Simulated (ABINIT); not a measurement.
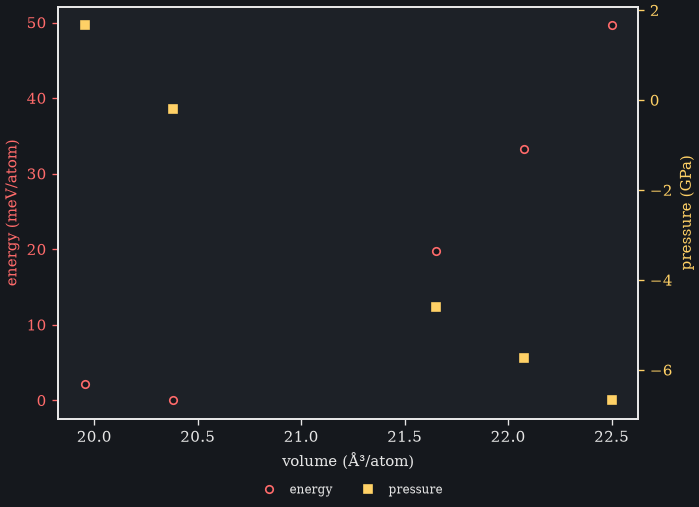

The picture above shows the energy and pressure against volume for InP, space group Fm-3m (No. 225).

Cell as given: a = 3.916 Å, b = 3.916 Å, c = 3.916 Å, α = 60.00°, β = 60.00°, γ = 60.00°; 2 atoms.

How it was computed, with ABINIT 10.8.3: plane-wave DFT, no spin polarisation; energies at scaled volumes of the given cell, shape and fractions fixed, counted from the fit's minimum, third-order Birch-Murnaghan fit. Level: PBEsol.

k mesh 8×8×8; occupations Fermi–Dirac; smearing width 0.05 eV; potentials JTH PAW PBE v2.0; wave cutoff 598.7 eV; program settings ecut fine grid 1197.3 eV.

The points at volume 20.80 Å³/atom and 21.23 Å³/atom are left out of the plot. What values does the calculation give there?

```tsv
volume (Å³/atom)	energy (meV/atom)	pressure (GPa)
20.80	2.62	-1.84
21.23	9.31	-3.32
```

Limits of the calculation: pressures at fixed basis lie under the slope of the energies.

Time and hardware: the PBEsol equation of state behind this (2 atoms in its input) took 1.7 min of wall time on one thread of Arm Neoverse V2. Command: `abinit run.abi > log 2>&1`. The host was shared with other jobs.
